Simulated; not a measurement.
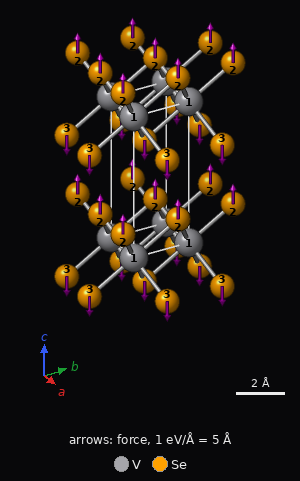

Starting geometry of a crystal of VSe$_{2}$ (set up in P-3m1) with the computed forces as purple arrows. Style: ball-and-stick. Shown: the cell of the calculation, slightly off an axis.

All numbers below come from DFT r2SCAN, scalar-relativistic, plane waves, PAW. Settings: plane-wave cutoff 500 eV; k-point mesh 12 × 12 × 8; occupations gaussian; smearing width 0.1 eV; collinear spin; cell and atoms relaxed; force threshold 0.005 eV/Å; at most 80 steps.

Question: What follows when this structure is relaxed?

Answer: It isn't relaxed: the largest force vector, on Se atoms, is 0.18 eV/Å. Measured relative to the changing cell, the final displacements run against the starting forces (cosine between the two patterns −1.00). The largest moves relative to the cell, 0.061 Å, are those of Se2 and Se3. Se3 goes along +c. V stays in place. The volume changes by +8.0 %, with a = b 3.355 → 3.422 Å (+2.0 %), c 6.134 → 6.369 Å (+3.8 %). Near-neighbour distances that change, for instance: V1–Se2 2.471 → 2.499 Å. The space group stays P-3m1 (No. 164). Over 4 accepted moves (5 points after the start) the energy falls by 14.0 meV per atom. The largest force component goes from 0.18 to 0.0015 eV/Å. Pressure: 3.93 GPa at the start and 0.02 GPa at the end. At 1 point the geometry stayed and the basis and grid were re-selected for the new cell (energy shift of 0.3 meV per atom at most each time). The run took 9.4 min on 1 thread of Arm Neoverse V1, on a shared host, peak memory 0.82 GiB.
